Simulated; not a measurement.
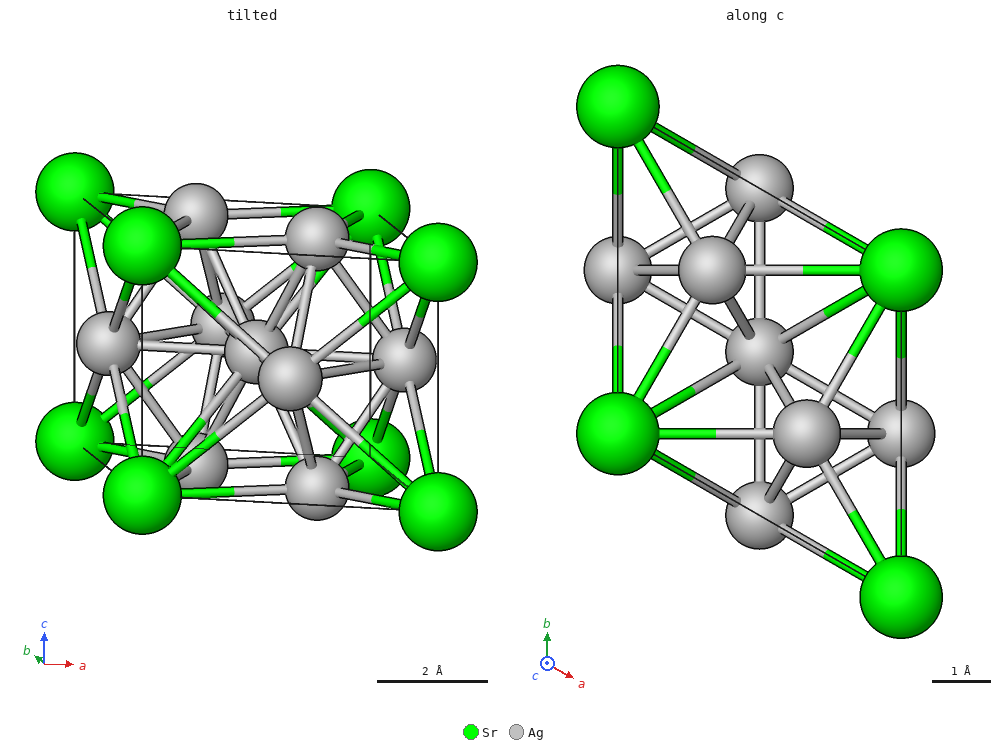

Ball-and-stick representation of a periodic structure, projected slightly off an axis and along the c axis. The frame is the conventional unit cell; atoms at its boundary are shown with their periodic copies. Cell: a = 5.68 Å, b = 5.68 Å, c = 4.64 Å, α = 90.00°, β = 90.00°, γ = 120.00°.

Its origin is a structure as deposited in the Crystallography Open Database. Earlier steps of the study, as a rule a relaxation of our own, may have changed the cell and positions, so they can lie some per cent off the listed ones. An electronic-structure calculation with the program was run on it.

Caption:

The compound is SrAg5. It is primitive hexagonal, space group P6/mmm (No. 191). It belongs to the family called CaCu₅ type. There are 6 atoms in the cell: 1 Sr, 5 Ag. The Sr atoms are each bonded to 18 Ag at about 3.3 to 3.7 Å. The bonds build a three-dimensional framework.

Computational set-up: DFT r2SCAN, scalar-relativistic, plane waves, PAW, 500 eV cutoff, a 6×6×8 sampling of the Brillouin zone, Gaussian smearing of 0.1 eV, no spin polarisation.

What is the electronic character?

No gap: in this calculation bands cross the Fermi level.

List the Bader charges.

Sr +1.43 e; Ag -0.32 to -0.26 e.

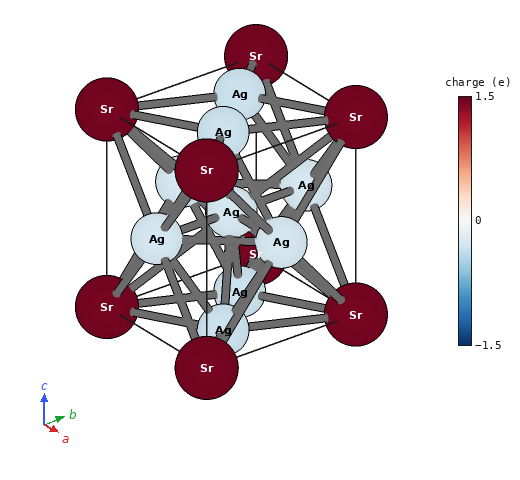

The atoms coloured by those charges. The run's cell of 6 atoms is drawn.

Is the structure relaxed at this level of theory?

Yes. All forces vanish to within 0.01 eV/Å. The pressure is 0.0 GPa, close to zero.

Cost: the r2SCAN single point behind this (6 atoms in its input) took 2.7 min of wall time on one thread of AMD EPYC 7R43 (Zen 3), with a peak memory of 1.2 GiB. The command was `dft run input.yaml --threads 1 --pin off --max-ram 2560MiB --backend cpu --events-out ev --progress --plain --runs-dir out`. The host was shared with other jobs. The program was a development build.
